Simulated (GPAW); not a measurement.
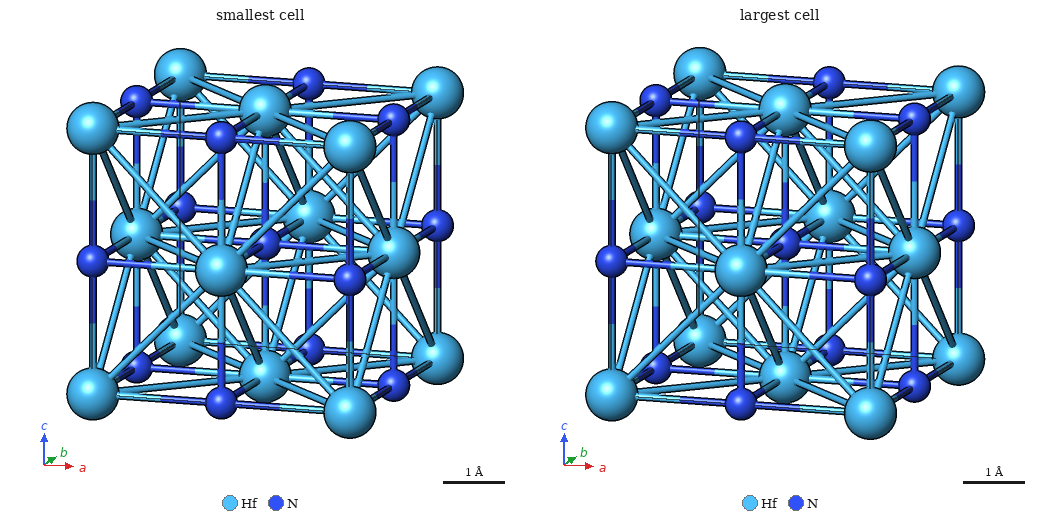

HfN, rock salt (NaCl type), space group Fm-3m (No. 225), relaxed (cell and atoms, zero pressure) with five choices of dispersion term on top of PBEsol; the smallest and the largest of the relaxed conventional cells are drawn to one scale (sticks follow a distance rule). The start was a structure as deposited in the Crystallography Open Database.

Alike in all runs: GPAW 26.7.0; functional PBEsol; potentials PAW data sets generated in the run's folder for this functional; cutoff 800 eV; k mesh 10 × 10 × 10 on the run's cell of 2 atoms; occupations fermi-dirac, width 0.05 eV; no spin polarisation; no spin-orbit coupling. All runs are metallic.

| level | volume (Å³/atom) | a (Å) |
| --- | --- | --- |
| D3 | 11.23 | 4.479 |
| none | 11.42 | 4.504 |
| D3(BJ) | 11.20 | 4.475 |
| D3(BJ)-ATM | 11.24 | 4.480 |
| D4 | ? | ? |

Q: What does D4 give?

A: Volume 11.31 Å³/atom; a 4.490 Å. That is between D3(BJ)-ATM and none in volume.

Q: Order the levels by the relaxed volume, smallest first.

A: D3(BJ) (11.20 Å³/atom), D3 (11.23 Å³/atom), D3(BJ)-ATM (11.24 Å³/atom), D4 (11.31 Å³/atom), none (11.42 Å³/atom). Rows within a few tenths of a per cent can't be told apart.

Caveat: later steps reuse the first step's grids; pairwise dispersion terms can overbind metals strongly; spin-orbit coupling is left out, which matters for Hf, if less for volumes and forces than for levels.

Timing: 5 timed runs behind this (inputs of 2 atoms) took 50 s to 1.7 min of wall time each (median 51 s), on one thread of Arm Neoverse V2. Among them: PBEsol+D3 cell relaxation, 50 s; PBEsol cell relaxation, 50 s; PBEsol+D3(BJ) cell relaxation, 51 s; PBEsol+D4 cell relaxation, 1.7 min. The times give a sense of scale, and aren't a controlled comparison. The hosts were shared, so the times are rough.
